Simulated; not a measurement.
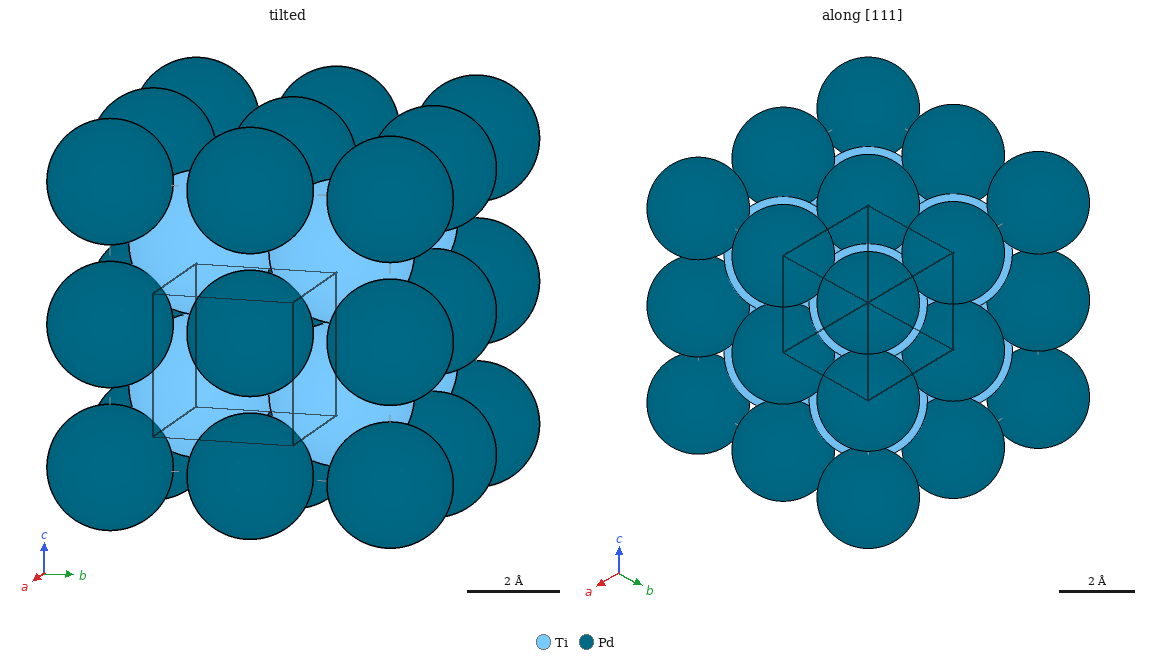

The crystal in a space-filling representation, seen slightly off an axis and along [111]. The drawing covers 2×2×2 cells, and the solid lines enclose one unit cell. Cell: a = 3.275 Å, b = 3.180 Å, c = 3.180 Å, α = 90.00°, β = 90.00°, γ = 90.00°.

The stoichiometry is TiPd. Strictly the space group is P4/mmm (No. 123, within 0.01 Å). It is a distorted form of a primitive cubic structure, space group Pm-3m (No. 221) within 0.25 Å: caesium chloride (CsCl, B2) type. Cell content 1 Ti, 1 Pd; Z = 1.

Origin of the cell: a structure as deposited in the Crystallography Open Database. The cell was then strained or its atoms displaced on purpose. The program was used for an electronic-structure calculation on it.

At this level of theory the run's own cell isn't at rest (stretched, at -11 GPa), so its distances can differ from those at equilibrium, the more so the softer the solid.

Run time: the PBEsol single point behind this (2 atoms in its input) took 16 s of wall time on one thread of Arm Neoverse V1, with a peak memory of 0.46 GiB. The host was shared, and the program was a development build.
